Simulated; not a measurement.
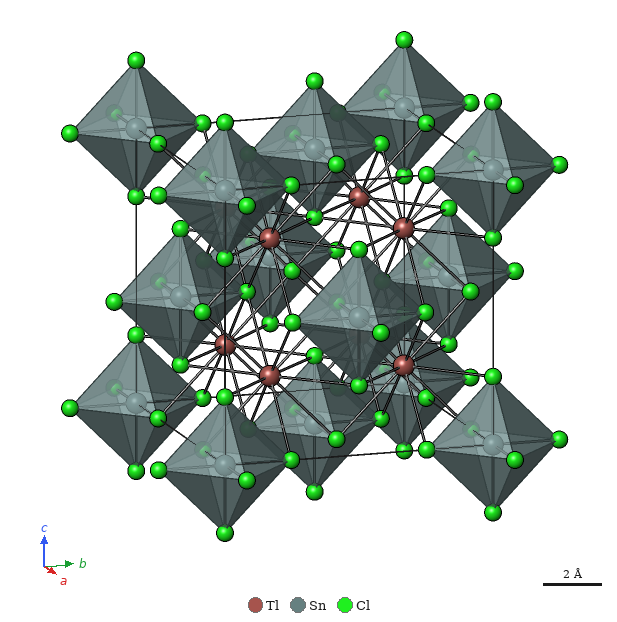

Polyhedral representation of a periodic structure, projected slightly off an axis. Lines trace the edges of the conventional unit cell. A few atoms beyond the faces are included.

Tl$_{2}$SnCl$_{6}$, space group Fm-3m (No. 225), a = 9.872 Å, b = 9.872 Å, c = 9.872 Å, α = 90.00°, β = 90.00°, γ = 90.00°. The model was built from a structure as deposited in the Crystallography Open Database. Earlier steps of the study may have refined or changed the cell and positions. The program was used for an electronic-structure calculation on it.

This one geometry was computed with an electronic-structure code (DFT, plane waves, PAW) at five levels of theory: PBE0, r2SCAN, PBE, HSE06 and PBE with spin-orbit coupling.

Q: Which level gives the highest pressure at this volume, and what does that say about its equilibrium volume?

A: Highest: PBE (2.6 GPa) and PBE with spin-orbit coupling (2.5 GPa), which points to the largest equilibrium volume. Lowest, with the smallest volume: PBE0 (1.2 GPa), r2SCAN (0.9 GPa) and HSE06 (1.3 GPa). Levels within 0.5 GPa of each other can't be told apart.

Q: How does the band gap change with the level of theory?

A: PBE with spin-orbit coupling: a gap of 2.37 eV, direct; PBE: a gap of 2.38 eV, indirect; r2SCAN: a gap of 2.84 eV, indirect; HSE06: a gap of 3.46 eV, indirect; PBE0: a gap of 4.17 eV, indirect.

Q: Collect the results in a table.

A:
| level | cutoff (eV) | k-mesh of the run's cell | gap (eV) | pressure (GPa) |
| --- | --- | --- | --- | --- |
| PBE0 | 420 | 4×4×4 | 4.17 | 1.2 |
| r2SCAN | 500 | 4×4×4 | 2.84 | 0.9 |
| PBE | 420 | 4×4×4 | 2.38 | 2.6 |
| HSE06 | 420 | 4×4×4 | 3.46 | 1.3 |
| PBE with spin-orbit coupling | 420 | 4×4×4 | 2.37 | 2.5 |

Gaps are taken on the k-mesh, the band path or extra points of each run.

Run times: 5 timed runs behind this (inputs of 9 atoms) needed 6.2 s to 1.7 min of wall time each (median 12 s), on 2 threads of AMD EPYC 7R13 (Zen 3), plus one NVIDIA H100 GPU for 3 of the runs. Of these: PBE band structure, 6.2 s on 2 threads; r2SCAN single point, 7 s on 2 threads; PBE0 single point, 89 s on one NVIDIA H100 GPU, with 2 threads; HSE06 single point, 1.7 min on one NVIDIA H100 GPU, with 2 threads. Each time covers all that its run computed. The hosts were shared, so the times are rough. The program was a development build.
